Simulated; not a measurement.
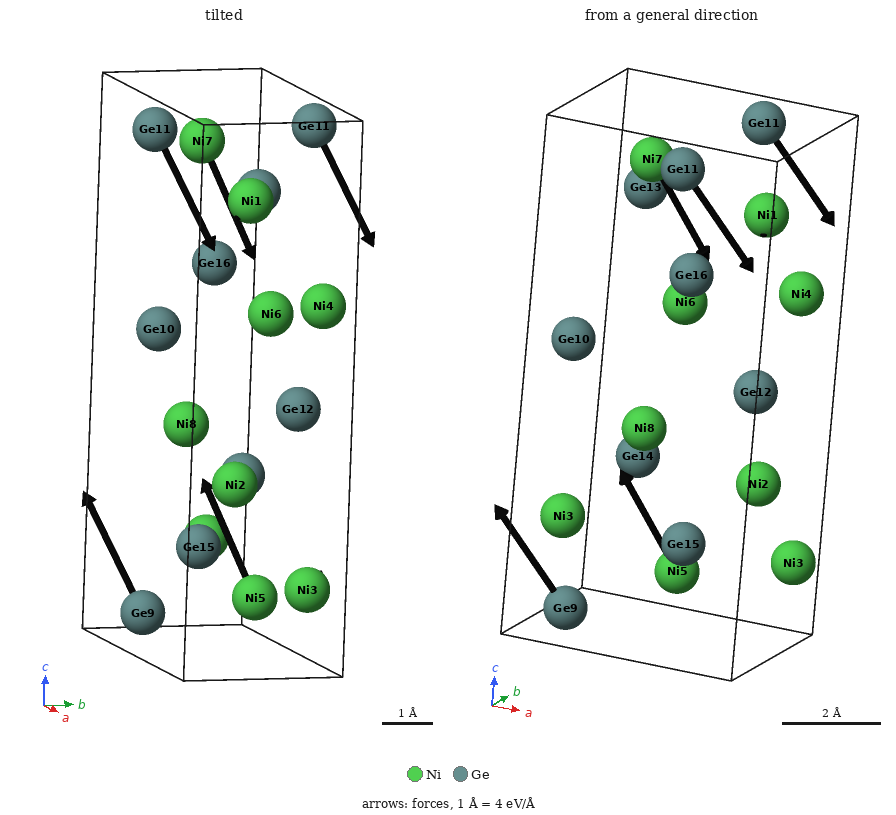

Crystal structure, spheres-only style, seen slightly off an axis and from a general direction. One simulation cell is framed, with atoms on its boundary repeated. The arrows are the computed forces on the atoms.

System: NiGe. Level of theory and settings: DFT PBE, scalar-relativistic, plane waves, PAW, plane-wave cutoff 420 eV, k-point mesh 7×11×4, Gaussian smearing of 0.15 eV, no spin polarisation (a spin-restricted run, not always the ground state).

Do the forces show a relaxed structure?

Answer. No. The atoms still feel forces of up to about 9.4 eV/Å, far above a usual threshold of 0.01 to 0.03 eV/Å.

The initial geometry was a structure as deposited in the Crystallography Open Database. The cell was then strained or its atoms displaced on purpose. It was run through an electronic-structure code as a DFT input.

Timing: a run of the PBE single point behind this (16 atoms in its input) needed 3.3 min of wall time on 2 threads of Arm Neoverse V1, with a peak memory of 3.3 GiB. The host was shared, so the time is rough. The program was a development build.
